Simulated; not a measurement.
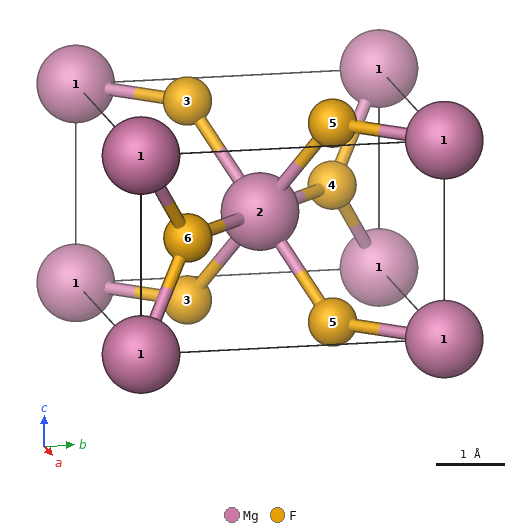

*The structure as given in the input (ball-and-stick view of the cell of the calculation, seen slightly off an axis; atoms are numbered from 1 in the order of the input).*

Near neighbours in the crystal (not all of them lie inside the picture): Mg has 6 F at 1.98 to 2.00 Å; F has 3 Mg at 1.98 to 2.00 Å.

## Field-gradient calculation of MgF2

- system: MgF2 (P4₂/mnm, 6 atoms in the cell)
- method: DFT, r2SCAN, plane-wave PAW, default files, scalar-relativistic, no spin polarisation

It belongs to a series of runs on one base structure; here: functional r2SCAN at the relaxed positions. Figures and captions count atoms from 1; the log counts them from 0 in places.

### Input file
```yaml
crystal:
  lattice:
    - [4.625, 0.0, 0.0]
    - [0.0, 4.625, 0.0]
    - [0.0, 0.0, 3.052]
  atoms:
    - { symbol: Mg, position: [0.0, 0.0, 0.0] }
    - { symbol: Mg, position: [0.5, 0.5, 0.5] }
    - { symbol: F, position: [0.303, 0.303, 0.0] }
    - { symbol: F, position: [0.197, 0.803, 0.5] }
    - { symbol: F, position: [0.697, 0.697, 0.0] }
    - { symbol: F, position: [0.803, 0.197, 0.5] }
kpoints:
  mp_grid: { grid: [7, 7, 11] }
scf:
  occupations: { method: fermi_dirac, width: 0.01 }
hamiltonian:
  xc: r2scan
  pseudopotentials: { kind: paw }
output:
  forces: true
  stress: true
  populations: true
  efg: { quadrupole_moments_barn: { Mg: 0.1994 }, contact_densities: true }
  write_density: true
  write_potential: true
  elf: true
  volumetric_format: npy
```

Run on 1 thread of Arm Neoverse V2, 24 GiB of memory available, shared host.

Run as:
```bash
dft run input.yaml --threads 1 --pin off --max-ram 3072MiB --backend cpu --events-out ev --progress --plain --runs-dir out
```

### Output
```
Engine: dft, aarch64-unknown-linux-gnu
Pseudopotentials: kind: paw
Pseudopotential: Mg, paw, valence charge 10, recommended cutoff 500 eV (meta_gga), Mg.paw
Pseudopotential: F, paw, valence charge 7, recommended cutoff 500 eV (meta_gga), F.paw
Functional definition: r2SCAN
  parameter k0 = 0.174
  parameter k1 = 0.065
  parameter a1 = 4.9479
  exchange = r2scan_x(k0 = k0, k1 = k1, a1 = a1)
  correlation = r2scan_c
Crystal: 6 atoms, lattice volume = 65.284 Å³
Basis set: ecut = 500 eV, 1679 PW (Γ), exchange–correlation on 144×144×96 points (64 copies of the dense FFT grid, shifted against one another)
Bands: 30, of which v1, the nominal top of the filled ones, is band 24 counted from 1 (23 counted from 0)
Symmetry: 16 space group operations
Space group: P42/mnm (ITA 136), of the structure as read, at distance tolerance 4.0e-5 Å
k-points: 60 of 539
Non-local potential: Mg, projectors of the file, l = 0: 3, l = 1: 2, l = 2: 1
Non-local potential: F, projectors of the file, l = 0: 2, l = 1: 2, l = 2: 1
PAW form: soft (Blöchl's): semilocal exchange-correlation on the pseudo side does not see the compensation charge
PAW frozen core: Mg, regenerated for the run's functional (the file was generated under x = pbe(κ = 0.804, μ = 0.2195149727645171), c = pbe(β = 0.06672455060314922))
PAW frozen core: F, regenerated for the run's functional (the file was generated under x = pbe(κ = 0.804, μ = 0.2195149727645171), c = pbe(β = 0.06672455060314922))
PAW one-centre angular grid: Mg, 302 points (default); XC on 224 Gauss nodes
PAW one-centre angular grid: F, 302 points (default); XC on 160 Gauss nodes
Initial density: superposition of atomic densities (neutral atoms: chi_scale 0, normalization atom), corrected by the library's trained network
Initial wavefunctions: pseudopotential atomic-orbital guess
Functional: x = r2scan, c = r2scan; τ floored in thin density (d = 2e-4 eV/Å³)
SCF iter   1: F=—  HF=-7103.123136 eV  |F-HF|=—  |Δ(HF+E_count)|=         —  Δρ=8.86e-3  dr2=3.26e-2  dr2_τ=1.43e-1  ethr=1.77e-3  ⟨swp⟩=6.1  Hψ=8517  notcnv=0
preconditioner: auto → Resta (q_TF=auto, 2.592 Å⁻¹)  ε∞=2.5  [insulator: Δε(μ)=8.206 eV  Ē_g=21.298 eV  σ=0.010 eV  W_gap=1.00  n_scr=18 (ndim 8)  ℏωp=26.0 eV  f_vac=0.092  D(μ)=0.00/eV (n_scr^D=0)  ε∞_Penn≈2.5]
SCF iter   2: F=—  HF=-7103.246486 eV  |F-HF|=—  |Δ(HF+E_count)|=   1.23e-1  Δρ=4.04e-3  dr2=4.41e-3  dr2_τ=8.40e-4  ethr=6.80e-5  ⟨swp⟩=3.0  Hψ=4122  notcnv=0  defer=99
SCF iter   3: F=—  HF=-7103.246711 eV  |F-HF|=—  |Δ(HF+E_count)|=   2.26e-4  Δρ=1.18e-3  dr2=5.86e-4  dr2_τ=7.28e-5  ethr=9.19e-6  ⟨swp⟩=3.0  Hψ=2564  notcnv=0  defer=99
SCF iter   4: F=—  HF=-7103.246653 eV  |F-HF|=—  |Δ(HF+E_count)|=   5.86e-5  Δρ=3.22e-4  dr2=2.41e-5  dr2_τ=5.09e-6  ethr=1.22e-6  ⟨swp⟩=2.1  Hψ=2740  notcnv=0  defer=99
SCF iter   5: F=—  HF=-7103.246651 eV  |F-HF|=—  |Δ(HF+E_count)|=   1.85e-6  Δρ=5.37e-5  dr2=8.49e-7  dr2_τ=3.28e-7  ethr=5.03e-8  ⟨swp⟩=2.0  Hψ=2544  notcnv=0  defer=99
SCF iter   6: F=-7103.246652 eV  HF=-7103.246652 eV  |F-HF|=1.68e-8  |Δ(HF+E_count)|=   9.09e-7  Δρ=7.22e-6  dr2=9.48e-9  dr2_τ=5.21e-9  ethr=2.08e-10  ⟨swp⟩=13.8  Hψ=13623  notcnv=0
SCF 1 converged in 6 iterations: F = -7103.246652 eV  dr2 = 9.48e-9
  greatest PAW one-centre occupation: 1.000 electrons in one spin orbital (limit 2), on the Mg atom at site 1 (counted from 0), in its partial waves of l = 0
SCF converged after 6 iterations
Free energy (F): -7103.246652 eV
Harris-Foulkes:  -7103.246652 eV  (|F-HF|=1.68e-8)
Internal energy: -7103.246652 eV  (E = F + TS)
E sigma→0 (E₀):  -7103.246652 eV
Fermi energy:    5.799439 eV
--- Per-component energies (eV) ---
  E_band       = -877.345726
  E_kinetic    = 992.583953
  E_local      = -5317.292039  (includes V_loc(G=0)·N_el)
  E_nonlocal   = 481.986993
  E_hartree    = 1920.204118
  E_xc         = -375.286923
  E_vxc        = -549.794861  (∫ρ·V_xc dr)
  E_paw        = -1405.704201  (= ΣΔE_a)
  E_vpaw       = -365.281492  (= ΣTr[D̂ρ^β])
  E_aug_tail   = 0.004252  (compensation charges beyond the density's cutoff)
  E_vtau       = 40.040197  (kinetic-family band-sum trace: ∫τ·v_τ [+ j·A + Jᵃ·Aᵃ] dr)
  E_ewald      = -3399.564823
  E_core_change = -0.177982  (= ΣΔE_core)
  E_smearing   = -0.000000  (= −TS)
  E_closure    = -0.000000  (closes the sum)
  Σ components = -7103.246652   (vs F -7103.246652, Δ=0.00e0)
--- Forces (eV/Å), atoms counted from 1 ---
  atom   1  Mg     0.00000000    -0.00000000     0.00000000
  atom   2  Mg     0.00000000     0.00000000     0.00000000
  atom   3  F      0.00248482     0.00248482     0.00000000
  atom   4  F     -0.00248482     0.00248482     0.00000000
  atom   5  F     -0.00248482    -0.00248482     0.00000000
  atom   6  F      0.00248482    -0.00248482     0.00000000
  max |Σ_I F_I| component: 8.67e-19 eV/Å
--- Stress (GPa, compression-positive) ---
       -0.280912       0.000000       0.000000
        0.000000      -0.280912       0.000000
        0.000000       0.000000      -0.491949
  P = ⅓ Tr σ = -0.3513 GPa (-3.513 kbar)
--- PAW observables at the nuclei: V_zz in 10²¹ V/m², potentials from the cell's mean, atoms counted from 1 ---
  atom   1  Mg V_zz =    +0.709567   η = 0.2160   by run symmetry: allowed   C_q = +3.4212 MHz
            electrostatic potential = -1101.234335 V   contact ρ = 7780.993816 e/Å³
  atom   2  Mg V_zz =    +0.709567   η = 0.2160   by run symmetry: allowed   C_q = +3.4212 MHz
            electrostatic potential = -1101.234335 V   contact ρ = 7780.993816 e/Å³
  atom   3  F  V_zz =    -4.732950   η = 0.3056   by run symmetry: allowed
            electrostatic potential = -736.297027 V   contact ρ = 3118.488859 e/Å³
  atom   4  F  V_zz =    -4.732950   η = 0.3056   by run symmetry: allowed
            electrostatic potential = -736.297027 V   contact ρ = 3118.488859 e/Å³
  atom   5  F  V_zz =    -4.732950   η = 0.3056   by run symmetry: allowed
            electrostatic potential = -736.297027 V   contact ρ = 3118.488859 e/Å³
  atom   6  F  V_zz =    -4.732950   η = 0.3056   by run symmetry: allowed
            electrostatic potential = -736.297027 V   contact ρ = 3118.488859 e/Å³
--- Band table (eV; the first three rows and the last of 60) ---
  k-point 0: bands = ["-71.4423", "-71.4414", "-36.5787", "-36.5787", "-36.5491", "-36.5491", "-36.5451", "-36.5414", "-20.0750", "-19.2676", "-19.2676", "-19.2106", "-2.2379", "-0.7220", "-0.2911", "-0.2911", "-0.1121", "-0.0819", "0.5582", "0.5582", "1.0643", "1.4618", "1.4618", "1.7762", "9.8220", "15.0687", "15.0687", "16.6075", "17.1953", "18.9189"]
  k-point 1: bands = ["-71.4421", "-71.4412", "-36.5776", "-36.5776", "-36.5490", "-36.5490", "-36.5486", "-36.5451", "-20.0447", "-19.2633", "-19.2633", "-19.2134", "-2.1857", "-0.6660", "-0.2650", "-0.2650", "-0.1915", "-0.1100", "0.4853", "0.4853", "0.9095", "1.4339", "1.4339", "1.7359", "10.0735", "15.2635", "15.2635", "16.7292", "17.2114", "18.8890"]
  k-point 2: bands = ["-71.4416", "-71.4408", "-36.5747", "-36.5747", "-36.5581", "-36.5550", "-36.5489", "-36.5489", "-19.9586", "-19.2518", "-19.2518", "-19.2254", "-2.0365", "-0.5030", "-0.3906", "-0.2014", "-0.2004", "-0.2004", "0.3078", "0.3078", "0.5205", "1.3520", "1.3520", "1.6144", "10.7581", "15.7965", "15.7965", "16.9378", "17.2668", "18.8238"]
  k-point 59: bands = ["-71.4398", "-71.4398", "-36.5879", "-36.5876", "-36.5645", "-36.5644", "-36.5497", "-36.5494", "-19.4280", "-19.4186", "-19.2591", "-19.2535", "-1.8970", "-1.8670", "-1.1852", "-1.1800", "0.1161", "0.3092", "0.4019", "0.5546", "1.1218", "1.1417", "1.2726", "1.2838", "15.6597", "16.0594", "16.2638", "16.5569", "17.5696", "17.6463"]
--- Löwdin populations: 6 sites ---
  site symbol       q [e]
     0     Mg      8.3237
     1     Mg      8.3237
     2      F      7.7921
     3      F      7.7921
     4      F      7.7921
     5      F      7.7921
  spilling = 0.003839 (of n_electrons = 48.000000)
```

### File populations.tsv
```
# site	symbol	l	j	q
# orbitals = lowdin
# n_electrons = 48.000000
# spilling = 0.003839
0	Mg	0_2S	-	1.997948
0	Mg	0_3S	-	0.326099
0	Mg	1_2P	-	5.999702
1	Mg	0_2S	-	1.997948
1	Mg	0_3S	-	0.326099
1	Mg	1_2P	-	5.999702
2	F	0_2S	-	1.926171
2	F	1_2P	-	5.865885
3	F	0_2S	-	1.926171
3	F	1_2P	-	5.865885
4	F	0_2S	-	1.926171
4	F	1_2P	-	5.865885
5	F	0_2S	-	1.926171
5	F	1_2P	-	5.865885
```

### File rho_z.tsv
```
# z_ang	rho[e/angstrom^3]
# format = dft-planar-average/11
# lattice	4.625000000	0.000000000	0.000000000
# lattice	0.000000000	4.625000000	0.000000000
# lattice	0.000000000	0.000000000	3.052000000
# sites	6
# site	12	0.000000000	0.000000000	0.000000000
# site	12	2.312500000	2.312500000	1.526000000
# site	9	1.401375000	1.401375000	0.000000000
# site	9	0.911125000	3.713875000	1.526000000
# site	9	3.223625000	3.223625000	0.000000000
# site	9	3.713875000	0.911125000	1.526000000
0.000000	1.457577e0
0.127167	1.323350e0
0.254333	9.947592e-1
0.381500	6.351124e-1
0.508667	3.760743e-1
0.635833	2.472780e-1
0.763000	2.122379e-1
0.890167	2.472780e-1
1.017333	3.760743e-1
1.144500	6.351124e-1
1.271667	9.947592e-1
1.398833	1.323350e0
1.526000	1.457577e0
1.653167	1.323350e0
1.780333	9.947592e-1
1.907500	6.351124e-1
2.034667	3.760743e-1
2.161833	2.472780e-1
2.289000	2.122379e-1
2.416167	2.472780e-1
2.543333	3.760743e-1
2.670500	6.351124e-1
2.797667	9.947592e-1
2.924833	1.323350e0
```

### File v_z.tsv
```
# z_ang	v_es[eV]	v_tot[eV]
# format = dft-planar-average/11
# xc	r2scan
# density_cutoff_ev	2000
# datasets	Mg=:simpson_from_first_knot:soft:shift=0	F=:simpson_from_first_knot:soft:shift=0
# lattice	4.625000000	0.000000000	0.000000000
# lattice	0.000000000	4.625000000	0.000000000
# lattice	0.000000000	0.000000000	3.052000000
# sites	6
# site	12	0.000000000	0.000000000	0.000000000
# site	12	2.312500000	2.312500000	1.526000000
# site	9	1.401375000	1.401375000	0.000000000
# site	9	0.911125000	3.713875000	1.526000000
# site	9	3.223625000	3.223625000	0.000000000
# site	9	3.713875000	0.911125000	1.526000000
0.000000	-1.371832e0	-1.243691e1
0.127167	-9.344386e-1	-1.191469e1
0.254333	3.557965e-1	-1.023679e1
0.381500	2.243971e0	-7.660803e0
0.508667	4.298125e0	-4.915855e0
0.635833	6.025154e0	-2.707439e0
0.763000	6.739231e0	-1.817783e0
0.890167	6.025154e0	-2.707439e0
1.017333	4.298125e0	-4.915855e0
1.144500	2.243971e0	-7.660803e0
1.271667	3.557965e-1	-1.023679e1
1.398833	-9.344386e-1	-1.191469e1
1.526000	-1.371832e0	-1.243691e1
1.653167	-9.344386e-1	-1.191469e1
1.780333	3.557965e-1	-1.023679e1
1.907500	2.243971e0	-7.660803e0
2.034667	4.298125e0	-4.915855e0
2.161833	6.025154e0	-2.707439e0
2.289000	6.739231e0	-1.817783e0
2.416167	6.025154e0	-2.707439e0
2.543333	4.298125e0	-4.915855e0
2.670500	2.243971e0	-7.660803e0
2.797667	3.557965e-1	-1.023679e1
2.924833	-9.344386e-1	-1.191469e1
```

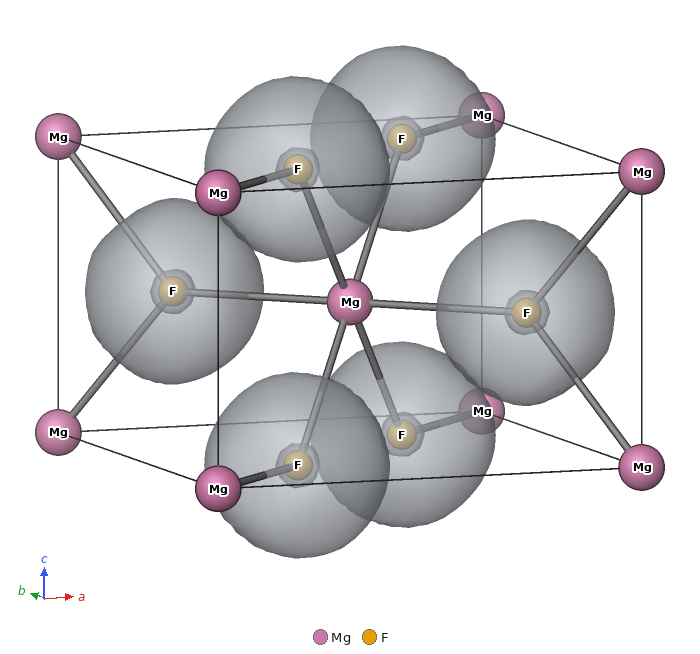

*Isosurface of the electron localisation function at 0.6 (grey), seen slightly off an axis. Only the valence region is drawn (cores and ρ < 0.01 e/Å³ removed). Sticks mark near contacts. The outline is the cell set on symmetry axes.*

Along the contacts the grid gives the following. Mg–F (1.98 Å): the ELF is about 0.20 at the midpoint, which marks a closed-shell, largely ionic contact. In a PAW calculation such maps are meaningful between the atoms, not at the nuclei.

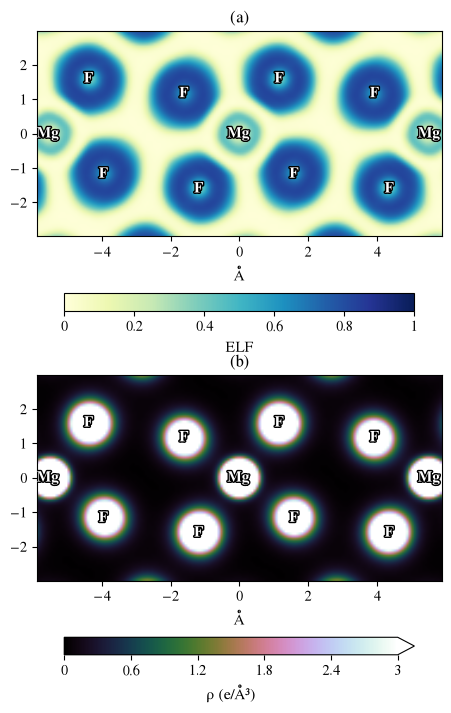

*(a) ELF; (b) valence charge density (pseudo) on the (111) plane of the conventional cell.*

Atoms in the plane: Mg and F. Away from the nuclei the density in this plane falls to 0.02 e/Å³ at its lowest.

### Summary

| quantity | value |
| --- | --- |
| outcome | converged |
| space group (tolerance 0.01 Å) | P4₂/mnm (136) |
| electrons treated | 48 |
| free energy | −7103.2467 eV |
| Fermi energy | 5.799 eV |
| gap on the k-point mesh | 8.05 eV |
| pressure | −0.35 GPa |
| field gradient V_zz (10²¹ V/m²) | Mg 0.71, Mg 0.71, F −4.73, F −4.73, F −4.73, F −4.73 |
| largest force (length of the vector) | 0.004 eV/Å |
| wall time | 17 s |
| peak memory | 0.51 GiB |
